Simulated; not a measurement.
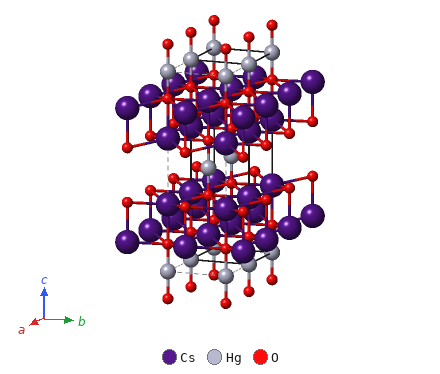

Cs₂HgO₂ (space group I4/mmm, No. 139): a calculation's input that goes back to an entry of the Crystallography Open Database (an earlier step may have relaxed or displaced it).

Bonds are taken as Cs–O below 3.5 Å and Hg–O below 2.2 Å; no other contact counts. Atoms with one bond or none are removed and atoms with two bonds are replaced by edges, until no such atom is left.

What kind of net remains, and which atoms are its nodes?

Answer. A binodal (5,6)-connected, three-periodic net: Cs is a 5-connected node; O is a 6-connected node, in the ratio 1:1. Hg becomes part of the edges.

Is the net interpenetrated?

Answer. It is a single net, without interpenetration.

Give the first five terms of the coordination sequence (nodes one, two, three … edges away).

Answer. Cs: 5, 17, 38, 61, 97; O: 6, 17, 36, 65, 98.

How many nodes does the smallest cycle have?

Answer. Four.

The simplified net, drawn on the atoms' positions. Nodes are coloured by element. Edges to nodes outside the piece are drawn as stubs.

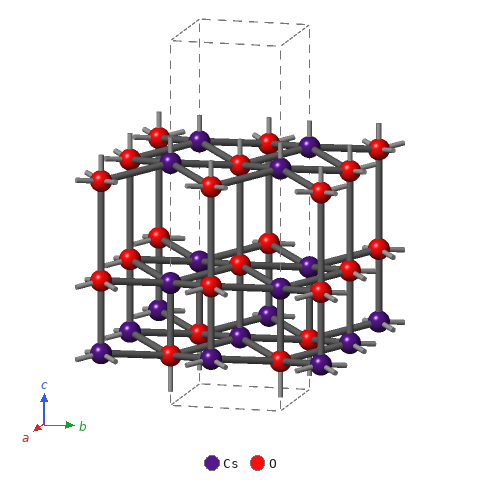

Timing: the PBEsol single point behind this (5 atoms in its input) took 9.7 s (wall time) on 4 threads of Arm Neoverse N1. Launch command: `dft run input.yaml --threads 4 --pin off --max-ram 5120MiB --backend cpu --events-out ev --progress --plain --runs-dir out`. The host was shared, and the program was a development build.
